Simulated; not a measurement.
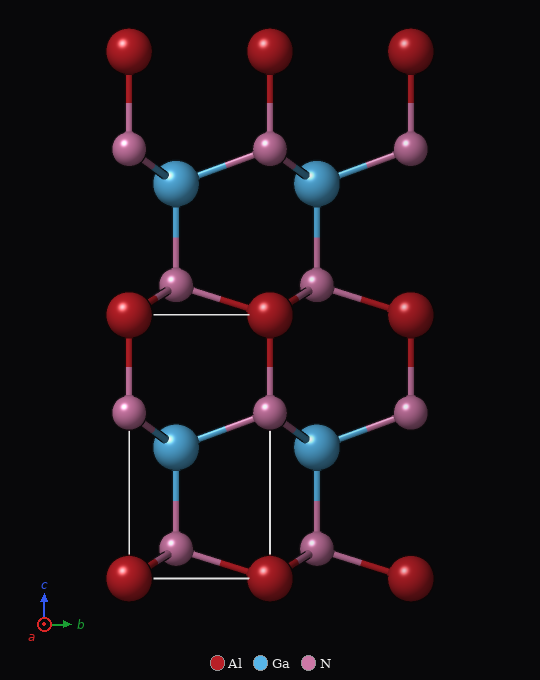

The picture looks along a close-packed row of the hexagonal mesh; c points upwards. Every atom sits on one of the three columns of the mesh; call them A, B, C in the order in which they first turn up. The sequence starts with the first layer at or above the cell's origin.

The compound is AlGaN2 (space group P3m1, No. 156), taken as coordinates from a relaxation with the program, DFT PBE, scalar-relativistic, plane waves, PAW.

> List the layers of one repeat.

Al(A) – N(B) – Ga(B) – N(A) (four layers in 5.14 Å).

> How are the N layers alone stacked?

N layers alone: BA, the hexagonal close-packed type.

> Which positions between or in the N layers do the other atoms fill?

Ga: one tetrahedral site; Al: one tetrahedral site in each hexagonal cell.

Heights of the layers:

| layer | atoms (column) | height (Å) | to next (Å) |
| --- | --- | --- | --- |
| 1 | Al(A) | 0.00 | 0.57 |
| 2 | N(B) | 0.57 | 1.98 |
| 3 | Ga(B) | 2.56 | 0.67 |
| 4 | N(A) | 3.23 | 1.91 |

Cost: a run of the PBE cell relaxation behind this (4 atoms in its input) took 36 s of wall time on one thread of Intel Xeon Platinum 8375C (Ice Lake). The host was shared, and the program was a development build.
